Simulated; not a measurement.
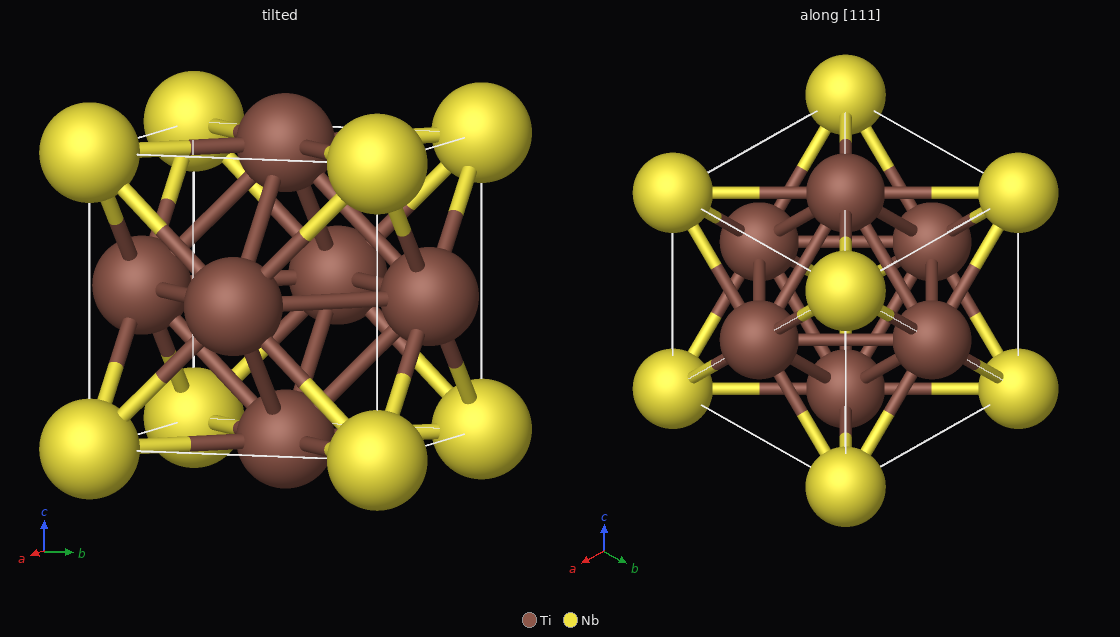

An orthographic ball-and-stick view of the structure, slightly off an axis and along [111]. Thin lines show the conventional unit cell, with boundary atoms drawn in all their periodic places. Cell: a = 3.929 Å, b = 3.929 Å, c = 3.828 Å, α = 90.00°, β = 90.00°, γ = 90.00°.

Its composition is Ti₃Nb. The symmetry is that of P4/mmm (No. 123), on a primitive tetragonal lattice. It has 4 atoms to the cell (3 Ti, 1 Nb). Around each Ti lie eight Ti and four Nb in a cuboctahedral arrangement (about 2.8 Å to Ti, 2.8 Å to Nb). Nb is surrounded by twelve Ti in a cuboctahedral arrangement at about 2.7 Å. The bonds build a three-dimensional framework.

Starting structure: a structure listed in the Materials Project. The cell was then strained or its atoms displaced on purpose. An electronic-structure calculation with the program was run on it.

At this level of theory the cell isn't at rest (compressed, at 17 GPa), so its distances can differ from those at equilibrium, the more so the softer the solid.

Time and hardware: the LDA single point behind this (4 atoms in its input) took 16 s of wall time on one thread (processor not recorded). The program was a development build.
